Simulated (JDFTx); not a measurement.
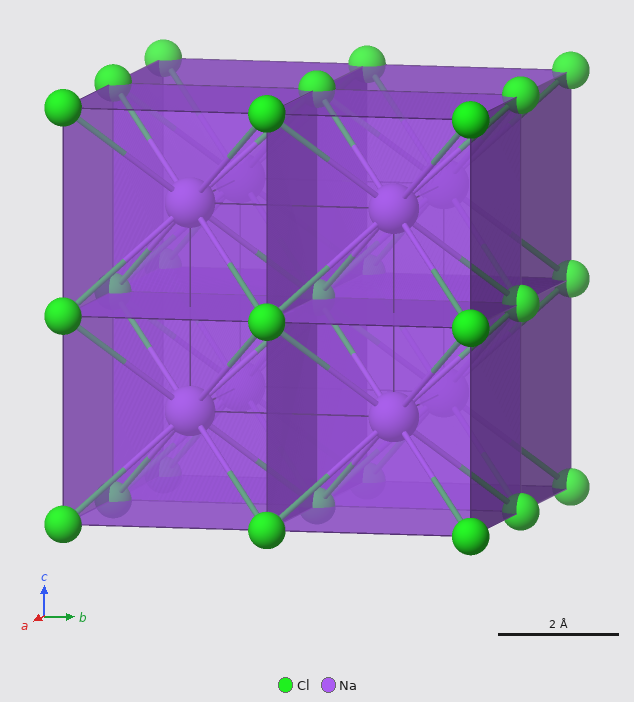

Figure 1. The structure (polyhedral view of the cell of the calculation, seen slightly off an axis; polyhedra are completed across the faces of the cell).

Run report: NaCl, band-structure run

NaCl (Pm-3m, 2 atoms in the cell), computed with Kohn-Sham DFT of a periodic cell, PBE, PseudoDojo-SR-PBE-0.5-standard, no spin polarisation (JDFTx 1.7.0 (patched build)).

The structure derives from a Materials Project entry.

### Output
```
*************** JDFTx 1.7.0 (patched build) ***************

Input parsed successfully to the following command list (including defaults):
[... the input with its defaults ...]

---------- Initializing the Grid ----------
R =
[      6.61818            0            0  ]
[            0      6.61818            0  ]
[            0            0      6.61818  ]
unit cell volume = 289.878
G =
[   0.949383          0          0  ]
[          0   0.949383          0  ]
[          0          0   0.949383  ]
Minimum fftbox size, Smin = [  56  56  56  ]
Chosen fftbox size, S = [  56  56  56  ]

---------- Initializing tighter grid for wavefunction operations ----------
R =
[      6.61818            0            0  ]
[            0      6.61818            0  ]
[            0            0      6.61818  ]
unit cell volume = 289.878
G =
[   0.949383          0          0  ]
[          0   0.949383          0  ]
[          0          0   0.949383  ]
Minimum fftbox size, Smin = [  40  40  40  ]
Chosen fftbox size, S = [  40  40  40  ]

---------- Exchange Correlation functional ----------
Initalized PBE GGA exchange.
Initalized PBE GGA correlation.

---------- Setting up pseudopotentials ----------
Width of ionic core gaussian charges (only for fluid interactions / plotting) set to 0

Reading pseudopotential file 'pseudo/Cl.upf':
  'Cl' pseudopotential, 'PBE' functional
  Generated using ONCVPSP code by D. R. Hamann
  7 valence electrons, 2 orbitals, 6 projectors, 1001 radial grid points, with lMax = 2
    3S    l: 0   occupation:  2.0   eigenvalue: -0.760417
    3P    l: 1   occupation:  5.0   eigenvalue: -0.315867
  Core radius for overlap checks: 1.71 bohrs.

Reading pseudopotential file 'pseudo/Na.upf':
  'Na' pseudopotential, 'PBE' functional
  Generated using ONCVPSP code by D. R. Hamann
  9 valence electrons, 3 orbitals, 4 projectors, 1001 radial grid points, with lMax = 1
    2S    l: 0   occupation:  2.0   eigenvalue: -2.085640
    2P    l: 1   occupation:  6.0   eigenvalue: -1.053708
    3S    l: 0   occupation:  1.0   eigenvalue: -0.100838
  Core radius for overlap checks: 1.48 bohrs.

Initialized 2 species with 2 total atoms.

Folded 50 k-points by 1x1x1 to 50 k-points.

---------- Setting up k-points, bands, fillings ----------
No reducable k-points.
Computing the number of bands and number of electrons
Calculating initial fillings.
nElectrons:  16.000000   nBands: 14   nStates: 50

----- Setting up reduced wavefunction bases (one per k-point) -----
average nbasis = 4035.860 , ideal nbasis = 4040.999

---------- Setting up ewald sum ----------
Optimum gaussian width for ewald sums = 2.352215 bohr.
Real space sum over 1331 unit cells with max indices [  5  5  5  ]
Reciprocal space sum over 2197 terms with max indices [  6  6  6  ]

---------- Allocating electronic variables ----------
Reading n from file 'run.n' ... done
Initializing wave functions:  linear combination of atomic orbitals
Note: number of bands (14) exceeds available atomic orbitals (9)

----------- Band structure minimization -------------
Minimization will be done independently for each quantum number.

---- Minimization of quantum number:     0  [ +0.0000000 +0.0000000 +0.0000000 ]  0.040000000 ----
BandDavidson: Iter:   0  Eband: -0.006692666717050
BandDavidson: Iter:   1  Eband: -0.040529670807925  dEband: -3.383700e-02
BandDavidson: Iter:   2  Eband: -0.044867966104497  dEband: -4.338295e-03
BandDavidson: Iter:   3  Eband: -0.045413520077926  dEband: -5.455540e-04
[... 742 lines of inner loops ...]
BandDavidson: Iter:   6  Eband: -0.055267796861924  dEband: -2.937062e-06
BandDavidson: Iter:   7  Eband: -0.055268550329776  dEband: -7.534679e-07
BandDavidson: Converged (dEband<1.000000e-06)
	FillingsUpdate:  mu: +0.181186240  nElectrons: 16.000000

Dumping 'bands.eigStats' ...
	eMin: -1.759958 at state 0 ( [ +0.000000 +0.000000 +0.000000 ] spin 0 )
	HOMO: +0.084406 at state 12 ( [ +0.500000 +0.500000 +0.000000 ] spin 0 )
	mu  : +0.181186
	LUMO: +0.230675 at state 21 ( [ +0.000000 +0.000000 +0.000000 ] spin 0 )
	eMax: +0.669217 at state 49 ( [ +0.500000 +0.500000 +0.500000 ] spin 0 )
	HOMO-LUMO gap: +0.146269
	Optical gap  : +0.164288 at state 0 ( [ +0.000000 +0.000000 +0.000000 ] spin 0 )
Done!
```

The run was set up as follows.

### Input file
```
lattice \
    6.6181799364     0.0000000000     0.0000000000 \
    0.0000000000     6.6181799364     0.0000000000 \
    0.0000000000     0.0000000000     6.6181799364
coords-type Cartesian
ion Cl     3.3090899682     3.3090899682     3.3090899682 1
ion Na     0.0000000000     0.0000000000     0.0000000000 1

ion-species pseudo/Cl.upf
ion-species pseudo/Na.upf
elec-cutoff 44 352
elec-ex-corr gga-PBE
elec-smearing Fermi 0.0018374661
elec-n-bands 14
electronic-minimize nIterations 30 energyDiffThreshold 1e-06
davidson-band-ratio 1.3
forces-output-coords Cartesian
include path.kpoints
symmetries none
fix-electron-density run.$VAR

dump-name bands.$VAR
dump End Ecomponents EigStats BandEigs Kpoints Forces
```

### File path.kpoints
```
kpoint +0.0000000000 +0.0000000000 +0.0000000000 0.020000000000
kpoint +0.0000000000 +0.0833333333 +0.0000000000 0.020000000000
kpoint +0.0000000000 +0.1666666667 +0.0000000000 0.020000000000
kpoint +0.0000000000 +0.2500000000 +0.0000000000 0.020000000000
kpoint +0.0000000000 +0.3333333333 +0.0000000000 0.020000000000
kpoint +0.0000000000 +0.4166666667 +0.0000000000 0.020000000000
kpoint +0.0000000000 +0.5000000000 +0.0000000000 0.020000000000
kpoint +0.0833333333 +0.5000000000 +0.0000000000 0.020000000000
kpoint +0.1666666667 +0.5000000000 +0.0000000000 0.020000000000
kpoint +0.2500000000 +0.5000000000 +0.0000000000 0.020000000000
kpoint +0.3333333333 +0.5000000000 +0.0000000000 0.020000000000
kpoint +0.4166666667 +0.5000000000 +0.0000000000 0.020000000000
kpoint +0.5000000000 +0.5000000000 +0.0000000000 0.020000000000
kpoint +0.4444444444 +0.4444444444 +0.0000000000 0.020000000000
kpoint +0.3888888889 +0.3888888889 +0.0000000000 0.020000000000
kpoint +0.3333333333 +0.3333333333 +0.0000000000 0.020000000000
kpoint +0.2777777778 +0.2777777778 +0.0000000000 0.020000000000
kpoint +0.2222222222 +0.2222222222 +0.0000000000 0.020000000000
kpoint +0.1666666667 +0.1666666667 +0.0000000000 0.020000000000
kpoint +0.1111111111 +0.1111111111 +0.0000000000 0.020000000000
kpoint +0.0555555556 +0.0555555556 +0.0000000000 0.020000000000
kpoint +0.0000000000 +0.0000000000 +0.0000000000 0.020000000000
kpoint +0.0454545455 +0.0454545455 +0.0454545455 0.020000000000
kpoint +0.0909090909 +0.0909090909 +0.0909090909 0.020000000000
kpoint +0.1363636364 +0.1363636364 +0.1363636364 0.020000000000
kpoint +0.1818181818 +0.1818181818 +0.1818181818 0.020000000000
kpoint +0.2272727273 +0.2272727273 +0.2272727273 0.020000000000
kpoint +0.2727272727 +0.2727272727 +0.2727272727 0.020000000000
kpoint +0.3181818182 +0.3181818182 +0.3181818182 0.020000000000
kpoint +0.3636363636 +0.3636363636 +0.3636363636 0.020000000000
kpoint +0.4090909091 +0.4090909091 +0.4090909091 0.020000000000
kpoint +0.4545454545 +0.4545454545 +0.4545454545 0.020000000000
kpoint +0.5000000000 +0.5000000000 +0.5000000000 0.020000000000
kpoint +0.4500000000 +0.5000000000 +0.4500000000 0.020000000000
kpoint +0.4000000000 +0.5000000000 +0.4000000000 0.020000000000
kpoint +0.3500000000 +0.5000000000 +0.3500000000 0.020000000000
kpoint +0.3000000000 +0.5000000000 +0.3000000000 0.020000000000
kpoint +0.2500000000 +0.5000000000 +0.2500000000 0.020000000000
kpoint +0.2000000000 +0.5000000000 +0.2000000000 0.020000000000
kpoint +0.1500000000 +0.5000000000 +0.1500000000 0.020000000000
kpoint +0.1000000000 +0.5000000000 +0.1000000000 0.020000000000
kpoint +0.0500000000 +0.5000000000 +0.0500000000 0.020000000000
kpoint +0.0000000000 +0.5000000000 +0.0000000000 0.020000000000
kpoint +0.5000000000 +0.5000000000 +0.0000000000 0.020000000000
kpoint +0.5000000000 +0.5000000000 +0.0833333333 0.020000000000
kpoint +0.5000000000 +0.5000000000 +0.1666666667 0.020000000000
kpoint +0.5000000000 +0.5000000000 +0.2500000000 0.020000000000
kpoint +0.5000000000 +0.5000000000 +0.3333333333 0.020000000000
kpoint +0.5000000000 +0.5000000000 +0.4166666667 0.020000000000
kpoint +0.5000000000 +0.5000000000 +0.5000000000 0.020000000000
```

Command:
```bash
jdftx -c 1 -i bands.in -o bands.out
```

### Key numbers

```tsv
quantity	value
outcome	converged
space group (tolerance 0.01 Å)	Pm-3m (221)
electrons treated	16
gap on the band path	3.98 eV
hardware	1 thread of Arm Neoverse V1, 24 GiB of memory available, shared host
wall time	28 s
peak memory	0.11 GiB
```
